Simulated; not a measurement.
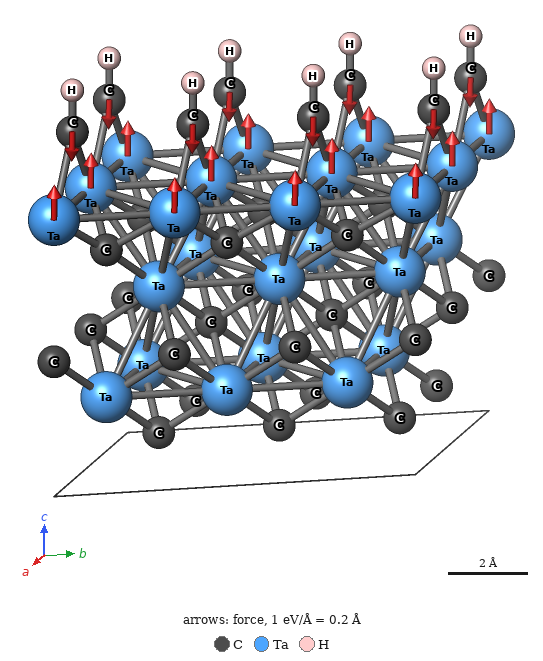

Starting geometry of a slab of composition Ta₃HC₄ (cut from the Fm-3m phase) with the computed forces as red arrows. Style: ball-and-stick. Shown: the 2 × 3 repeat of the cell, outlined in the plane, without the vacuum, slightly off an axis.

Case: CH put at a bridge Ta-Ta site. The slab is the (1 1 1) face of TaC with CH on it. 3 atoms are held fixed.

Method: DFT PBEsol, scalar-relativistic, plane waves, PAW.

Input file:
```yaml
crystal:
  lattice:
    - [3.1393032032, 0.0, 0.0]
    - [-1.5696516016, 2.7187163241, 0.0]
    - [0.0, 0.0, 26.5080758298]
  atoms:
    - { symbol: C, position: [0.3333333333, 0.6666666667, 0.3206569973] }
    - { symbol: Ta, position: [0.6666666667, 0.3333333333, 0.3690050997] }
    - { symbol: C, position: [0.0, 0.0, 0.4173532022] }
    - { symbol: Ta, position: [0.3333333333, 0.6666666667, 0.4664262615] }
    - { symbol: C, position: [0.6666666667, 0.3333333333, 0.5158297939] }
    - { symbol: Ta, position: [0.0, 0.0, 0.558787492] }
    - { symbol: C, position: [0.5, 1.0, 0.6304637619] }
    - { symbol: H, position: [0.5, 1.0, 0.6719605498] }
basis:
  ecutwfc: 420
kpoints:
  mp_grid: { grid: [9, 9, 1] }
hamiltonian:
  xc: pbesol
scf:
  occupations: { method: gaussian, width: 0.1 }
output:
  forces: true
  eigenvalues: true
  write_density: true
  write_potential: true
  elf: true
  volumetric_format: npy
relax:
  adjacent_minimum: "off"
  f_tol: 0.03
  max_steps: 70
  constraints: [{ sites: [0, 1, 2] }]
efield:
  axis: 3
  dipole_correction: true
  ramp_width: 0.04
```

Command:
```bash
dft run input.yaml --threads 2 --pin off --max-ram 5120MiB --backend cpu --events-out ev --progress --plain --runs-dir out
```

**What follows when this structure is relaxed?**

It isn't relaxed: the largest force vector, on Ta6, is 4.71 eV/Å. The final displacements follow the starting forces only in part (cosine between the two patterns 0.33). The energy falls by 1.881 eV per cell of the calculation in 11 geometry steps. Largest force component left free by the constraints: 4.7 eV/Å at the start, 0.01 eV/Å at the end. The largest move is that of H8, 1.13 Å at 57° to the normal (−c side). Largest moves by element: H 1.13 Å, C 1.09 Å, Ta 0.14 Å. The cell stays as it was. Some distances before and after: Ta6–C7 3.317 → 2.155 Å, Ta6–C7 (another image) 2.465 → 2.138 Å, Ta4–Ta6 3.046 → 3.189 Å, C5–Ta6 2.141 → 2.246 Å. New near contacts form, among them: Ta6–C7 (3.32 → 2.16 Å). Among the angles between lasting bonds that change: Ta6–C7–H8 140.4° → 123.4°, Ta6–C7–Ta6 79.1° → 94.5°, Ta6–C5–Ta6 94.3° → 89.0°.

Limits of the set-up: the periodic images lie only 3.1 Å apart, so the values are limited by the cell's size.

Cost: the PBEsol relaxation behind this (8 atoms in its input) took 2.7 min on 2 threads of Arm Neoverse V1, with a peak memory of 0.54 GiB. The host was shared, and the program was a development build.
